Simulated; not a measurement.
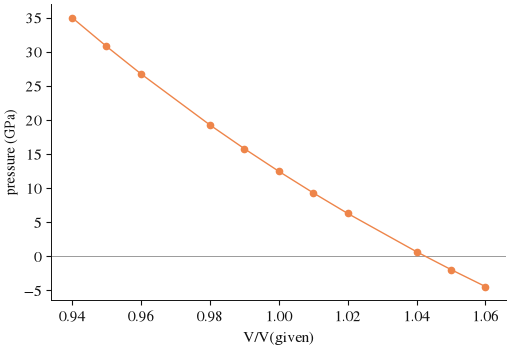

The figure shows the pressure against V/V(given).

Calculation: periodic Kohn-Sham DFT of a crystal at fixed atoms, scaled to the stated factor times the given cell; pressure positive in compression, energy less spherical unpolarised free atoms. Level: LDA.

For which of these solids was it computed?
A. Ti, Fm-3m (No. 225), 16.7 Å³/atom
B. AlN, Fm-3m (No. 225), 7.7 Å³/atom
C. Si, Fd-3m (No. 227), 20.0 Å³/atom

B, AlN: pressure from −4.5 GPa to 35.0 GPa. The others give: Si, pressure from −4.780 GPa to 4.785 GPa; Ti, pressure from −10.4 GPa to 2.4 GPa.

For Si, limits of the calculation: small gap, it may come from the mesh.

For Ti, limits of the calculation: PAW files made with PBE.

Run times: 27 timed runs behind this took 1.6 to 6.1 s of wall time each (median 2.3 s), on one thread of Arm Neoverse V1 or Arm Neoverse V2. The hosts were shared, so the times are rough. The program was a development build.
